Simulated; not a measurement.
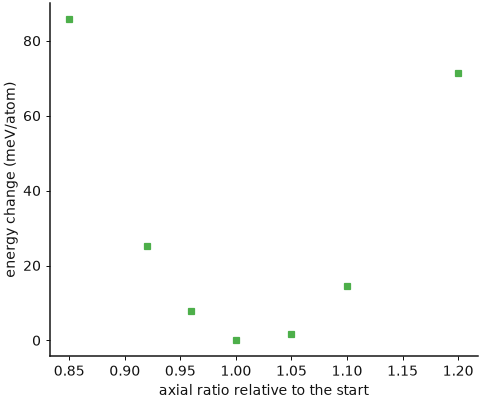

The picture above shows the energy change against relative axial ratio for CsO, space group Immm (No. 71).

The given structure:
```yaml
crystal:
  lattice:
    - [-2.16100, 3.21500, 3.75850]
    - [2.16100, -3.21500, 3.75850]
    - [2.16100, 3.21500, -3.75850]
  atoms:
    - { symbol: Cs, position: [0.25000, 0.25000, 0.00000] }
    - { symbol: Cs, position: [0.75000, 0.75000, 0.00000] }
    - { symbol: O, position: [0.62000, 0.00000, 0.62000] }
    - { symbol: O, position: [0.38000, 0.00000, 0.38000] }
```

Method: deformation of a crystal at fixed volume, lengths along the axis scaled against those across it, fractional coordinates fixed, by plane-wave density functional theory with PAW datasets, free energies less that of the undisturbed cell, pressure positive in compression; scalar-relativistic. Level: PBEsol, no spin polarisation.

wave cutoff 420 eV; k mesh 8×8×8; occupations Gaussian; smearing width 0.05 eV; k shift (0, 0, 0) (mesh steps); start as given; path axial; axis direction (0, 0, 1) (Cartesian unit vector).

From this curve and the settings, what does the calculation give for the pressure and gap on the k mesh at the same points?

The pressure goes from −1.459 GPa at relative axial ratio 0.85 to −1.253 GPa at 1.20, not monotonically, with a low of −1.831 GPa at 0.96. The gap on the k mesh stays open and runs from 1.660 eV at relative axial ratio 0.85 to 1.279 eV at 1.20, with its largest value, 1.728 eV, at 0.92.

```tsv
axial ratio relative to the start	pressure (GPa)	gap on the k mesh (eV)
0.85	-1.459	1.660
0.92	-1.786	1.728
0.96	-1.831	1.727
1.00	-1.817	1.717
1.05	-1.744	1.695
1.10	-1.623	1.670
1.20	-1.253	1.279
```

Caveats: reference crystal is not relaxed; the atomic fractions, and in a volume scan the shape, are frozen while scaling, which makes layered, chain and framework solids too stiff.

Timing: 7 of the runs behind this (PBEsol single point; inputs of 4 atoms) took 21 to 23 s of wall time each (median 22 s), on one thread (processor not recorded). The program was a development build.
